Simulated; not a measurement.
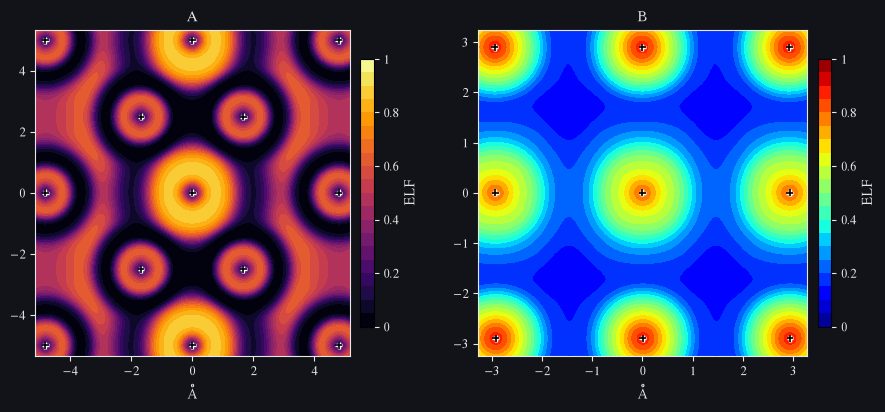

The ELF of 2 systems, each on a plane through atoms (crosses mark nuclei in the plane).

Level of theory: Kohn-Sham DFT of a periodic cell, PBEsol, built-in PAW.

System 1: AgAu, the (101̄) plane of the standardised cell. Space group P-1; a cell that goes back to a database of computed crystals (as listed there, or changed since), not necessarily the ambient phase; computed pressure about −5 GPa in this cell.

```yaml
crystal:
  lattice:
    - [-4.36014, -2.50275, 0.00000]
    - [1.47021, -2.53190, 0.00000]
    - [1.45338, 0.83425, 4.73064]
  atoms:
    - { symbol: Au, position: [0.50000, 0.00000, 0.50000] }
    - { symbol: Au, position: [0.00000, 0.50000, 0.50000] }
    - { symbol: Ag, position: [0.00000, 0.00000, 0.00000] }
    - { symbol: Ag, position: [0.50000, 0.50000, 0.00000] }
```

System 2: Na3Cl, the (11̄0) plane of the conventional cell. Space group P4/mmm; a cell that goes back to a database of computed crystals (as listed there, or changed since), not necessarily the ambient phase.

```
Cl Na
1.0
     3.53230    0.00000    0.00000
     0.00000    3.53230    0.00000
     0.00000    0.00000    9.61181
Cl Na
1 3
Direct
  0.00000 0.00000 0.00000
  0.50000 0.50000 0.17433
  0.50000 0.50000 0.82567
  0.00000 0.00000 0.50000
```

**Match each panel to its system.**

Panel A is system 2, Na3Cl: the plane holds Cl and Na. Na–Cl (3.01 Å): the ELF peaks at about 0.85 in the valence shell of Cl, 0.8 Å from its nucleus, and is about 0.35 at the midpoint. Panel B is system 1, AgAu: the plane holds Au and Ag. Ag–Au (2.90 Å): the ELF is about 0.20 at the midpoint; no localised pair shows between them.

Timing: of two timed runs behind this (PBEsol single point; inputs of 2 to 4 atoms), the shorter took 2.9 s of wall time and the longer 22 s, on 1 to 2 threads of Intel Xeon at 2.3 GHz or Intel Xeon at 2.5 GHz (Skylake/Cascade Lake). Launch command of the longer: `dft run input.yaml --threads 2 --pin off --max-ram 5632MiB --backend cpu --events-out ev --progress --plain --runs-dir out`. The hosts were shared, so the times are rough. The program was a development build.
